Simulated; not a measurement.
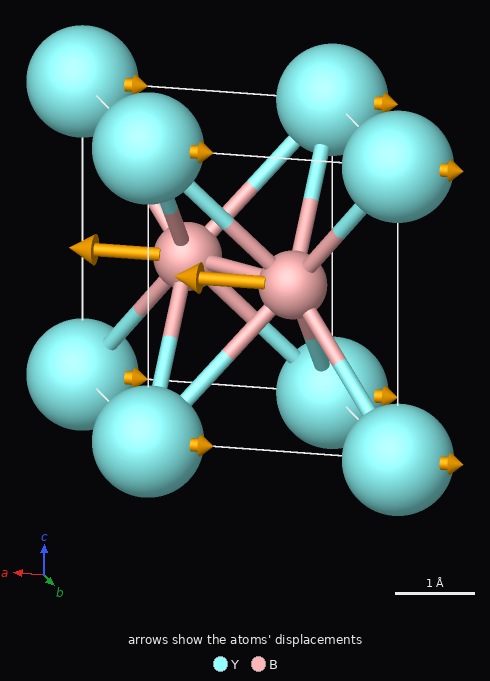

One vibrational mode of crystalline YB$_{2}$ at the zone centre. The orange arrows are the displacements of the atoms (eigenvector over the root of the mass), of arbitrary overall length and sign. A ball-and-stick model of the cell of the calculation, seen from a free direction.

These are results of DFT PBE, scalar-relativistic, plane waves, PAW, not measurements.

Input file:
```yaml
crystal:
  lattice:
    - [3.2926690356, 0.0, 0.0]
    - [-1.6463345178, 2.851535031, 0.0]
    - [0.0, 0.0, 3.8652598328]
  atoms:
    - { symbol: "Y", position: [0.0, 0.0, 0.0] }
    - { symbol: B, position: [0.3333333333, 0.6666666667, 0.5] }
    - { symbol: B, position: [0.6666666667, 0.3333333333, 0.5] }
basis:
  ecutwfc: 420
kpoints:
  mp_grid: { grid: [12, 12, 12] }
hamiltonian:
  xc: pbe
scf:
  occupations: { method: fermi_dirac, width: 0.15 }
output:
  eigenvalues: true
phonons:
  method: dfpt
  eigenvectors: true
  qmesh: [3, 3, 2]
  temperatures: { t_max: 1000, t_step: 100 }
  qpath:
    path:
      - [[0.0, 0.0, 0.0], [0.5, 0.0, 0.0], [0.33333333, 0.33333333, 0.0], [0.0, 0.0, 0.0], [0.0, 0.0, 0.5], [0.5, 0.0, 0.5], [0.33333333, 0.33333333, 0.5], [0.0, 0.0, 0.5]]
      - [[0.5, 0.0, 0.5], [0.5, 0.0, 0.0]]
      - [[0.33333333, 0.33333333, 0.5], [0.33333333, 0.33333333, 0.0]]
    npoints: 8
```

Launched with:
```bash
dft run input.yaml --threads 2 --pin off --max-ram 6144MiB --backend cpu --events-out ev --progress --plain --runs-dir out
```

The frequencies depend somewhat on the k-mesh and the smearing.

Question: Give the symmetry, activity and frequency of this mode.

Answer: This is the E₁u mode (doubly degenerate; one member of the set is drawn) at 10.3 THz, the lowest optical level, infrared-active by symmetry. The B sublattice moves against the Y sublattice, along a; the kinetic energy is shared as B 80 %, Y 20 %. In this calculation the crystal has no gap, so free carriers would screen its infrared response.

Cost: the PBE phonon run behind this took 3.8 min on 2 threads of Intel Xeon Platinum 8259CL (Skylake/Cascade Lake), with a peak memory of 0.98 GiB. The host was shared with other jobs. The program was a development build.
